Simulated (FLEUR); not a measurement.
## Energy of Ru along an even scaling of the cell

System: Ru (P6₃/mmc, 2 atoms in the cell).
Method: Kohn-Sham DFT of a periodic cell, Xalpha, all-electron, no spin polarisation (FLEUR MaX-R8.1 (later development tree)).

The 5 runs differ only in the geometry, by an even scaling of the cell at fixed fractional positions. The structure derives from an entry of the Crystallography Open Database.

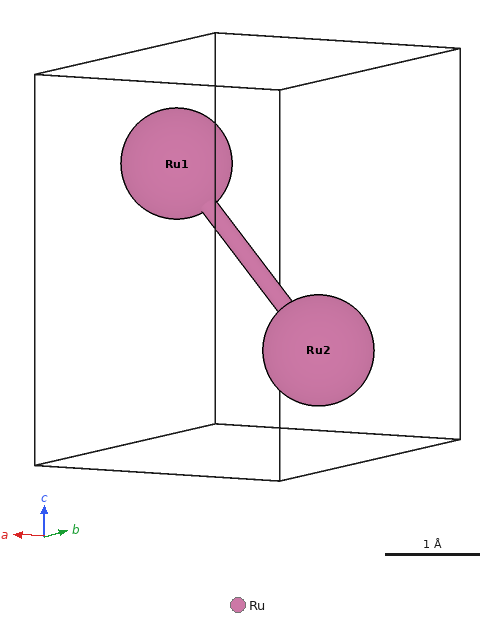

Figure 1. The structure of run 3 (ball-and-stick view of the cell of the calculation, seen at an oblique angle; atoms are numbered from 1 in the order of the input).

## Input of run 3
```
<?xml version="1.0" encoding="UTF-8" standalone="no"?>
<fleurInput fleurInputVersion="0.39">
   <comment>
      Ru                                                                                                  
   </comment>
   <calculationSetup>
      <cutoffs Kmax="3.82" Gmax="11.8" GmaxXC="11.8" numbands="0"/>
      <scfLoop itmax="60" minDistance="0.00001" maxIterBroyd="15" imix="Anderson" alpha="0.05" precondParam="0.0" spinf="2.0" sdNocoIR="T"/>
      <coreElectrons ctail="T" frcor="F" kcrel="0" coretail_lmax="0"/>
      <xcFunctional name="x-a" relativisticCorrections="F"/>
      <magnetism jspins="1"/>
      <soc l_soc="F" theta="0.0" phi="0.0" spav="F"/>
      <expertModes spex="0" secvar="F"/>
      <geometryOptimization l_f="F" forcealpha="1.0" forcemix="BFGS" epsdisp="0.00001" epsforce="0.00001"/>
      <ldaU l_linMix="F" mixParam="0.05" spinf="1.0"/>
   </calculationSetup>
   <cell>
      <bzIntegration valenceElectrons="32.0" mode="hist" fermiSmearingEnergy="0.00183747">
         <kPointListSelection listName="default-1"/>
         <!-- k-points included here -->
         <xi:include xmlns:xi="http://www.w3.org/2001/XInclude" href="kpts.xml"> </xi:include>
      </bzIntegration>
      <!-- symmetry operations included here -->
      <xi:include xmlns:xi="http://www.w3.org/2001/XInclude" href="sym.xml"> </xi:include>
      <bulkLattice scale="1.0000000000">
         <bravaisMatrix>
            <row-1>    5.1132209479426800     0.0000000000000000     0.0000000000000000</row-1>
            <row-2>   -2.5566104739713400     4.4281792361568231     0.0000000000000000</row-2>
            <row-3>    0.0000000000000000     0.0000000000000000     8.0916182929247409</row-3>
         </bravaisMatrix>
      </bulkLattice>
   </cell>
   <atomSpecies>
      <species name="Ruthenium (Ru)" element="Ru" atomicNumber="44">
         <mtSphere radius="2.25" gridPoints="767" logIncrement="0.017"/>
         <atomicCutoffs lmax="9" lnonsphr="7"/>
         <electronConfig flipSpins="F">
            <coreConfig>(1s1/2) (2s1/2) (2p1/2) (2p3/2) (3s1/2) (3p1/2) (3p3/2) (3d3/2) (3d5/2)</coreConfig>
            <valenceConfig>(4s1/2) (4p1/2) (4p3/2) (5s1/2) (4d3/2) (4d5/2)</valenceConfig>
            <stateOccupation state="(5s1/2)" spinUp="0.500000" spinDown="0.500000"/>
            <stateOccupation state="(4d3/2)" spinUp="1.400000" spinDown="1.400000"/>
            <stateOccupation state="(4d5/2)" spinUp="2.100000" spinDown="2.100000"/>
         </electronConfig>
         <energyParameters s="5" p="5" d="4" f="4"/>
         <lo type="SCLO" l="0" n="4" eDeriv="0"/>
         <lo type="SCLO" l="1" n="4" eDeriv="0"/>
         <lo type="SCLO" l="1" n="4" eDeriv="1"/>
         <lo type="SCLO" l="2" n="4" eDeriv="2"/>
         <lo type="SCLO" l="3" n="4" eDeriv="2"/>
      </species>
   </atomSpecies>
   <atomGroups>
      <atomGroup species="Ruthenium (Ru)">
         <relPos label="                   1">-1.000/3.000 1.000/3.000 -1.000/4.000</relPos>
         <relPos label="                   2">1.000/3.000 -1.000/3.000 1.000/4.000</relPos>
         <force calculate="T" relaxXYZ="TTT"/>
      </atomGroup>
   </atomGroups>
   <output dos="F" band="F" slice="F">
      <checks vchk="F" cdinf="F"/>
      <bandDOS minEnergy="-.5*Htr" maxEnergy="0.5*Htr" sigma="0.015" storeEVData="T"/>
      <vacuumDOS vacdos="F" integ="F" star="F" nstars="0" locx1="0.0" locy1="0.0" locx2="0.0" locy2="0.0" nstm="0" tworkf="0.0"/>
      <unfoldingBand unfoldBand="F" supercellX="1" supercellY="1" supercellZ="1"/>
      <plotting iplot="0" polar="F">
         <plot TwoD="T" vec1="  1.0  0.0  0.0" vec2="  0.0  1.0  0.0" vec3="  0.0  0.0  1.0" zero="  0.0  0.0  0.0" file="plot"/>
      </plotting>
      <chargeDensitySlicing numkpt="0" minEigenval="0.0" maxEigenval="0.0" nnne="0" pallst="F"/>
      <specialOutput eonly="F"/>
      <moessbauerParams electricFieldGradient="T" isomerShift="T" coreHyperfine="T" valenceHyperfine="T"/>
      <magneticCircularDichroism mcd="F" energyLo="-10.0" energyUp="0.0"/>
   </output>
  <!-- We include the file relax.xml here to enable relaxations (see documentation) -->
  <xi:include xmlns:xi="http://www.w3.org/2001/XInclude" href="relax.xml"> <xi:fallback/> </xi:include>
</fleurInput>
```

Command:
```bash
inpgen -f crystal.txt -profile fastHighL; fleur_MPI
```

Lattice vectors (Å) and fractional positions of run 3:
```
   2.705800    0.000000    0.000000
  -1.352900    2.343292    0.000000
   0.000000    0.000000    4.281900
Ru  0.666667  0.333333  0.750000
Ru  0.333333  0.666667  0.250000
```

Run 4 has the same physical settings and fractional positions; its lattice vectors (Å) are:
```
   2.741407    0.000000    0.000000
  -1.370703    2.374128    0.000000
   0.000000    0.000000    4.338247
```

## Results, with one run withheld

```tsv
run	volume per atom (Å³)	free energy per atom, from the lowest run given (meV)
1	12.760	64.38
2	13.032	28.79
3	13.575	0.00
4	14.118	?
5	14.389	39.31
```

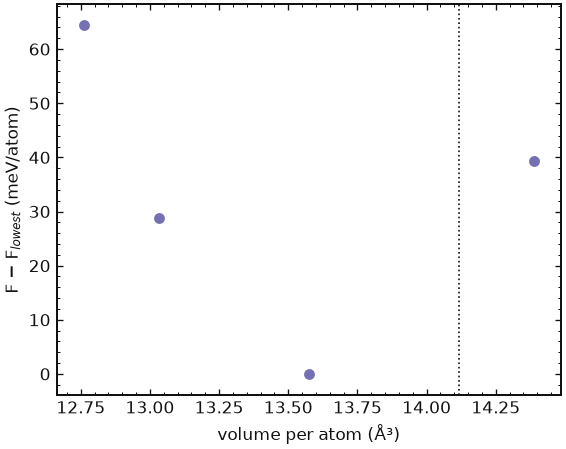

Figure 2. Free energy per atom of the runs given; the dotted line marks run 4.

What should run 4 give?

A quadratic polynomial in V^(−2/3) (the Birch–Murnaghan form), fitted to the 4 runs given, misses them by at most 0.33 meV per atom. With x = V^(−2/3) − 0.17712 Å⁻², it reads F = 3.2375 + 3908.8 x + 1.0362e+06 x² (meV per atom). At run 4 it gives 16.48 meV per atom, and the run itself gives 16.61. The fit has its minimum at 13.632 Å³ per atom, where V d²F/dV² gives 332 GPa. Cell shape and fractional positions are held, so this is the stiffness under even scaling; the relaxed bulk modulus wasn't computed.

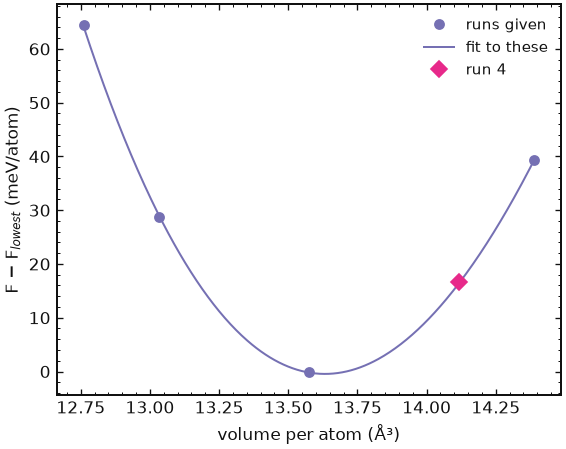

Figure 3. The fit and the withheld run.

## Output (run 4)
```
Welcome to FLEUR        (www.flapw.de)
      MaX-Release 8.1          (www.max-centre.eu)

 ========== k-point set info ==========
 Selected k-point list: default-1
 k-point list type: mesh
 11 x 11 x 6
 Number of k points: 64

 ------------Calculation Setup---------------------------
 Number of MPI-tasks      :            1
 Number of PE/node        :            1
 Number of OMP-threads    :            1
 Most efficient MPI parallelization for:
           1           2           4           8          16          32          64
 Additional eigenvalue parallelization possible
 Number of basis functions:          260
 Approximate size of matrices (H+S) per k-point:         0.001 GB
 --------------------------------------------------------

 Iteration:     1   Distance:      19.86302058 me/bohr^3

 Iteration:     2   Distance:      17.55645966 me/bohr^3

 Iteration:     3   Distance:       5.56550470 me/bohr^3

 Iteration:     4   Distance:       4.46922861 me/bohr^3

 Iteration:     5   Distance:       1.79701292 me/bohr^3

 Iteration:     6   Distance:       0.47211766 me/bohr^3

 Iteration:     7   Distance:       0.15027162 me/bohr^3

 Iteration:     8   Distance:       0.07432532 me/bohr^3

 Iteration:     9   Distance:       0.00622542 me/bohr^3

 Iteration:    10   Distance:       0.00207380 me/bohr^3

 Iteration:    11   Distance:       0.00084112 me/bohr^3

 Iteration:    12   Distance:       0.00012041 me/bohr^3

 Iteration:    13   Distance:       0.00037961 me/bohr^3

 Iteration:    14   Distance:       0.00003199 me/bohr^3

 Iteration:    15   Distance:       0.00000250 me/bohr^3

 ********************************************************************
 Run finished successfully
 Stop message:
   all done
 ********************************************************************
```

Cost: 5 timed runs behind this (Xalpha equation of state; inputs of 2 atoms) took 16 to 19 s of wall time each (median 18 s), on one thread of Arm Neoverse V1. The hosts were shared with other jobs.
